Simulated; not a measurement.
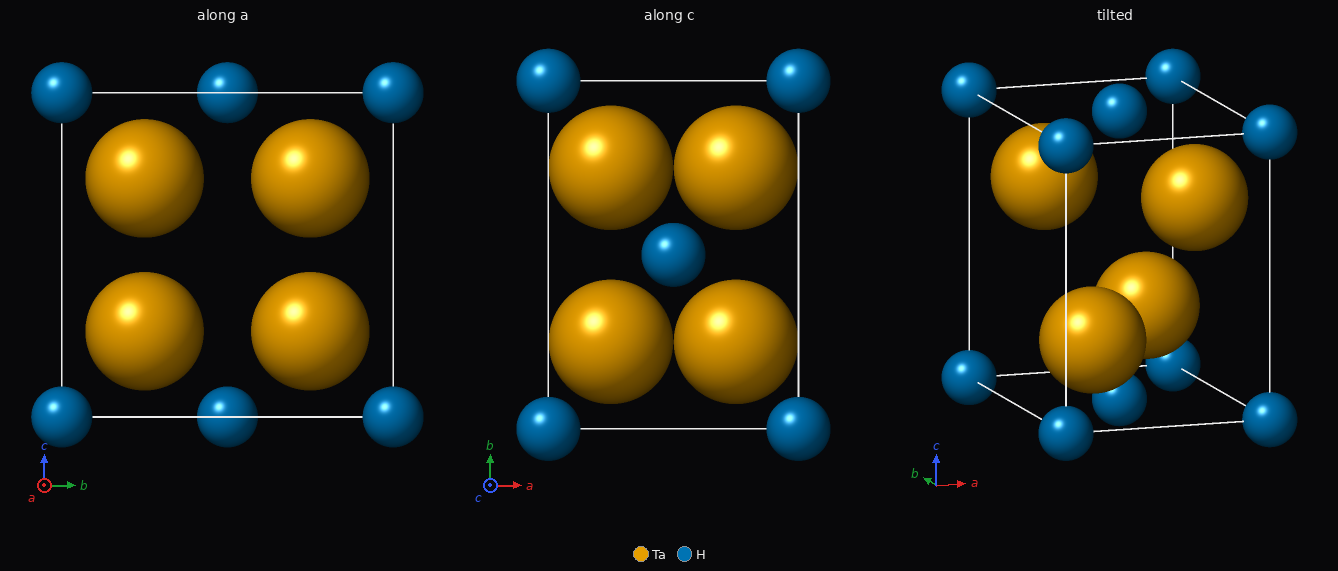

This spheres-only model is shown along the a axis, along the c axis and slightly off an axis. The box is the conventional unit cell; atoms on or close to its faces, edges and corners are drawn wherever they repeat.

Edges and angles: a = 3.453 Å, b = 4.806 Å, c = 4.702 Å, α = 90.00°, β = 90.00°, γ = 90.00°.

Question: What composition does the cell have?

Answer: Ta2H. The cell holds 4 Ta, 2 H, counting shared atoms by their share.

Question: What lattice type does the structure have?

Answer: Base-centred orthorhombic.

Question: Name the space group.

Answer: C222 (No. 21), with Ta on 4k and H on 2a.

Origin of the cell: a structure listed in the Materials Project. It was relaxed with DFT PBE, scalar-relativistic, plane waves, PAW under a constraint or pressure on the cell, so some stress remains.

Timing: the PBE cell relaxation behind this (6 atoms in its input) took 1.7 min of wall time on one thread (processor not recorded). The program was a development build.
